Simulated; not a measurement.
A series of calculations on YAlSi

### Relaxation

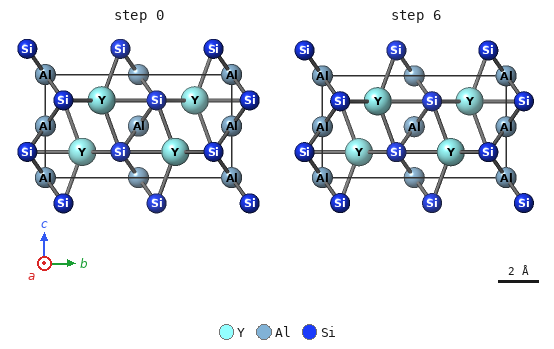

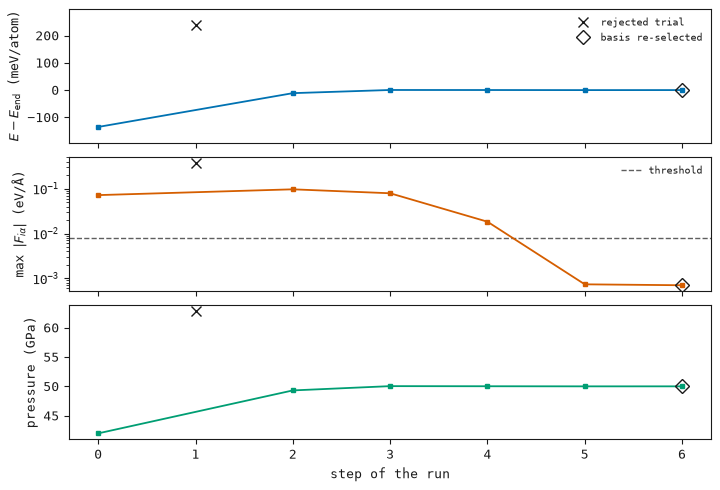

First and last geometry of a relaxation of crystalline YAlSi (set up in Cmcm), with the history of the run. Style: ball-and-stick. Shown: the conventional cell (2 times the calculation's cell), along the a axis. Lengths and directions refer to the drawn axes.

Case: relaxed at 50 GPa.

Computed with an electronic-structure code, DFT r2SCAN, scalar-relativistic, plane waves, PAW. Set-up: plane-wave cutoff 500 eV; k-point mesh 10 × 10 × 8; occupations gaussian; smearing width 0.1 eV; target pressure 50 GPa; no spin polarisation; cell and atoms relaxed; force threshold 0.008 eV/Å; at most 50 steps.

> Read the history and describe the run.

It converged. The largest moves relative to the cell, 0.008 Å, are those of Y atoms. By element the largest moves are Y 0.008 Å, Si 0.001 Å. Al stays in place. Cell: a 3.668 → 3.646 Å (−0.6 %), b 9.429 → 9.302 Å (−1.3 %), c 5.217 → 5.153 Å (−1.2 %). Volume −3.1 %. Among the contacts that change: Al–Y 3.132 → 3.083 Å, Y–Y 3.336 → 3.296 Å, Si–Y 2.664 → 2.633 Å, Si–Y 2.782 → 2.752 Å. The space group stays Cmcm (No. 63). Over 4 accepted moves (6 points after the start) the energy rises by 135 meV per atom. With the target pressure of 50 GPa, the enthalpy E + pV changes by −12.4 meV per atom. The largest force component goes from 0.072 to 0.0007 eV/Å. The pressure goes from 41.99 to 50.00 GPa. The line search rejected the trial step at point 1 of the run, counted from 0. The SCF was repeated once at an unchanged geometry on a basis and grid sized afresh for the cell, which shifted the energy by 0.1 meV per atom at most.

| step | E − E(0), meV/atom | largest force component, eV/Å | pressure, GPa | volume, Å³/atom | note |
| --- | --- | --- | --- | --- | --- |
| 0 | 0.00 | 0.0719 | 41.99 | 15.037 |  |
| 1 | 373.82 | 0.3739 | 62.82 | 13.903 | rejected |
| 2 | 123.99 | 0.0967 | 49.31 | 14.600 |  |
| 3 | 135.61 | 0.0790 | 50.04 | 14.562 |  |
| 4 | 135.45 | 0.0183 | 50.02 | 14.563 |  |
| 5 | 135.17 | 0.0007 | 50.00 | 14.563 |  |
| 6 | 135.29 | 0.0007 | 50.00 | 14.563 | same geometry, new basis |

### Relaxation

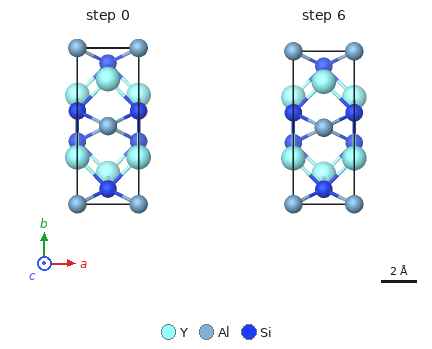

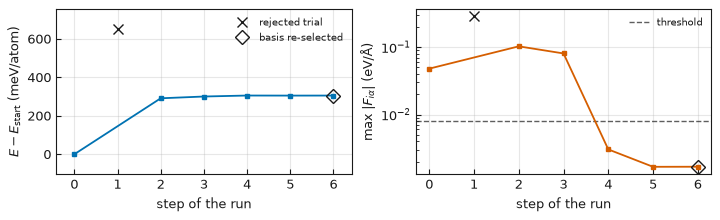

First and last geometry of a relaxation of solid YAlSi (set up in Cmcm), with the history of the run. Style: ball-and-stick. Shown: the conventional cell (2 times the calculation's cell), along the c axis. Lengths and directions refer to the drawn axes.

Case: relaxed at 90 GPa.

All numbers below come from an electronic-structure code, DFT r2SCAN, scalar-relativistic, plane waves, PAW. Settings: plane-wave cutoff 500 eV; k-point mesh 12 × 12 × 8; occupations gaussian; smearing width 0.1 eV; target pressure 90 GPa; no spin polarisation; cell and atoms relaxed; force threshold 0.008 eV/Å; at most 50 steps.

**Read the history and describe the run.**

It converged. Over 4 accepted moves (6 points after the start) the energy rises by 305 meV per atom. With the target pressure of 90 GPa, the enthalpy E + pV changes by −31.6 meV per atom. Largest force component: 0.048 eV/Å at the start, 0.0017 eV/Å at the end. The pressure goes from 74.01 to 90.00 GPa. The line search rejected the trial step at point 1 of the run, counted from 0. At 1 point the geometry stayed and the basis and grid were re-selected for the new cell (energy shift of 0.2 meV per atom at most each time). The largest moves relative to the cell, 0.008 Å, are those of Si atoms. Largest moves by element: Si 0.008 Å, Y 0.003 Å. Al stays in place. Cell: a 3.550 → 3.529 Å (−0.6 %), b 9.057 → 8.866 Å (−2.1 %), c 5.017 → 4.926 Å (−1.8 %). Volume −4.5 %. Some distances before and after: Al–Y 3.002 → 2.943 Å, Si–Y 2.673 → 2.620 Å, Al–Al 2.509 → 2.463 Å, Y–Y 3.210 → 3.165 Å. The space group stays Cmcm (No. 63). Cost: 7.2 min on 1 thread of Arm Neoverse V1, on a shared host, peak memory 0.9 GiB.

```tsv
step	E − E(0), meV/atom	largest force component, eV/Å	pressure, GPa	volume, Å³/atom	note
0	0.00	0.0481	74.01	13.444	
1	652.29	0.2886	107.30	12.284	rejected
2	291.03	0.1032	89.21	12.870	
3	300.27	0.0809	89.76	12.853	
4	305.41	0.0030	90.01	12.844	
5	305.04	0.0017	90.00	12.844	
6	305.24	0.0017	90.00	12.844	same geometry, new basis
```

### Series

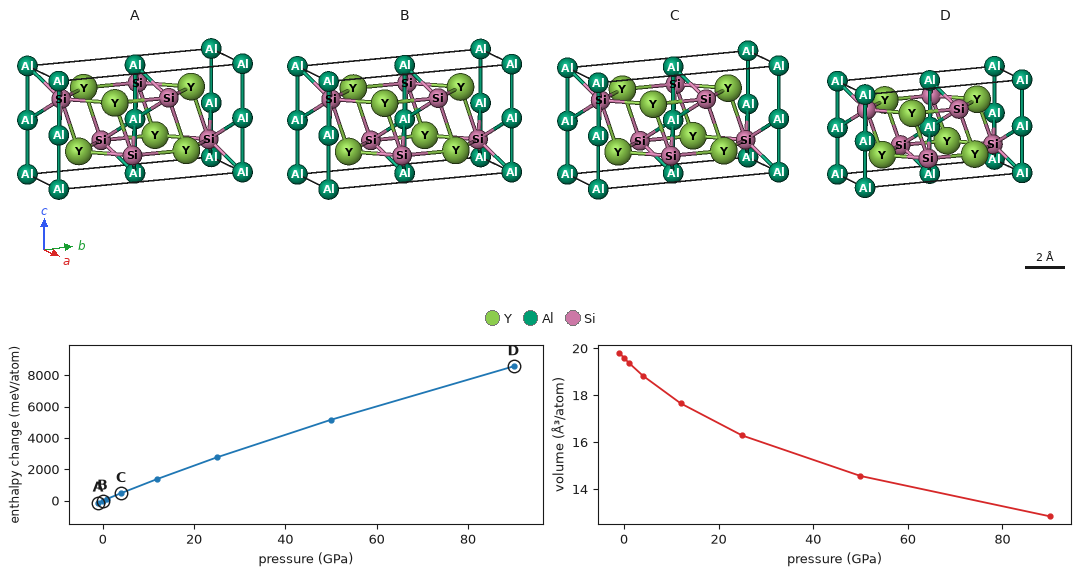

Members of a series of calculations on a crystal of YAlSi (set up in Cmcm), marked on the first curve. The picture is a ball-and-stick view of the conventional cell (2 times the calculation's cell), seen slightly off an axis. Lengths and directions refer to the drawn axes.

All numbers below come from DFT r2SCAN, scalar-relativistic, plane waves, PAW. Set-up: plane-wave cutoff 500 eV; occupations gaussian; smearing width 0.1 eV; no spin polarisation. The k-mesh is chosen for each cell (10×10×6, 10×10×8, 12×12×8).

Question: Describe the series.

Answer: The structure is relaxed at several pressures. A (pressure −1.0 GPa): enthalpy change −123 meV/atom, volume 19.82 Å³ per atom. B (pressure 0.0 GPa): enthalpy change 0.0 meV/atom, volume 19.60 Å³ per atom. C (pressure 4.0 GPa): enthalpy change 480 meV/atom, volume 18.84 Å³ per atom. D (pressure 90.0 GPa): enthalpy change 8564 meV/atom, volume 12.84 Å³ per atom. The rest compares A with D. The volume changes by −35.2 %, with a 3.999 → 3.529 Å (−11.8 %), b 10.378 → 8.866 Å (−14.6 %), c 5.730 → 4.926 Å (−14.0 %). Among the bonded contacts that change: Si–Y 3.035 → 2.620 to 2.627 Å, Si–Y 2.934 → 2.525 Å, Al–Al 2.865 → 2.463 Å.
